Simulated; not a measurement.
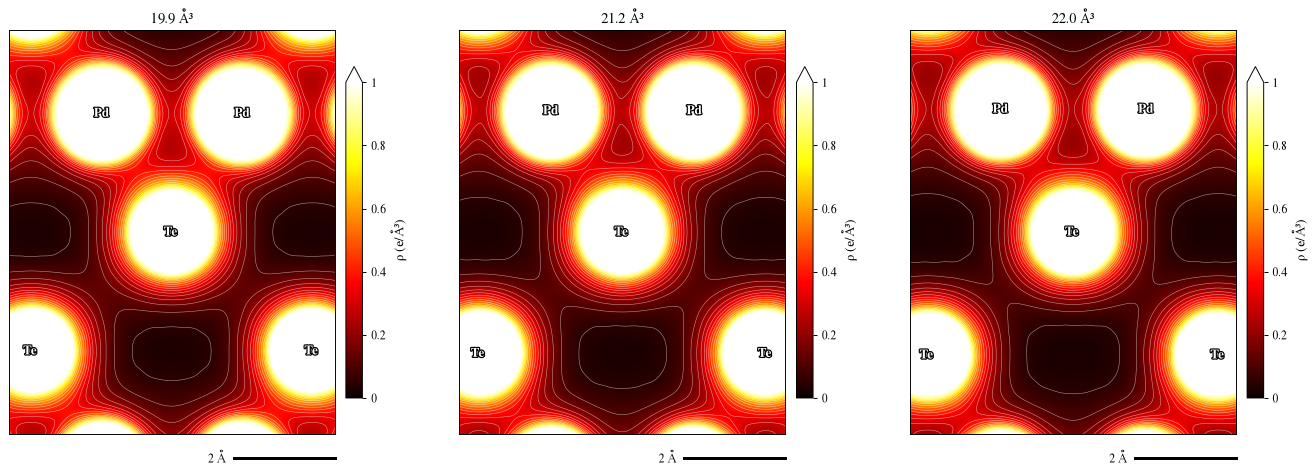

TePd. The valence pseudo-density of cells scaled evenly to different volumes (given per atom above each panel), on the (110) plane of each (indices in the axes of the cell below), at one length scale and on one colour scale.

Level of theory: Kohn-Sham DFT of a periodic cell, LDA, built-in PAW.

The largest cell:

```yaml
crystal:
  lattice:
    - [4.20674, 0.00000, 0.00000]
    - [-2.10337, 3.64314, 0.00000]
    - [0.00000, 0.00000, 5.74654]
  atoms:
    - { symbol: Te, position: [0.66667, 0.33333, 0.75000] }
    - { symbol: Te, position: [0.33333, 0.66667, 0.25000] }
    - { symbol: Pd, position: [0.00000, 0.00000, 0.50000] }
    - { symbol: Pd, position: [0.00000, 0.00000, 0.00000] }
```

| volume (Å³/atom) | Te–Pd contact in the plane (Å) | ρ at its midpoint (e/Å³) | pressure (GPa) | 
| --- | --- | --- | --- |
| 19.90 | 2.728 | 0.385 | 4.4 | 
| 20.32 | 2.748 | ? | ? | 
| 21.17 | 2.785 | 0.351 | −3.4 | 
| 22.02 | 2.822 | 0.330 | −7.2 | 

What values belong in the row with question marks?

Over the known rows ln ρ falls by 1.64 per Å of Te–Pd distance (a least-squares line), which gives 0.373 e/Å³ at 2.748 Å; the calculation gives 0.373 e/Å³. For the pressure, a straight line in volume between the neighbouring rows gives 1.8 GPa; the calculation gives 1.5, lower because pressure rises ever faster on compression.

Timing: 4 timed runs behind this (LDA single point; inputs of 4 atoms) took 4.7 to 5.4 s of wall time each, on one thread of Intel Xeon at 2.3 GHz. Launch command: `dft run input.yaml --threads 1 --pin off --max-ram 3584MiB --backend cpu --events-out ev --progress --plain --runs-dir out`. The hosts were shared, so the times are rough. The program was a development build.
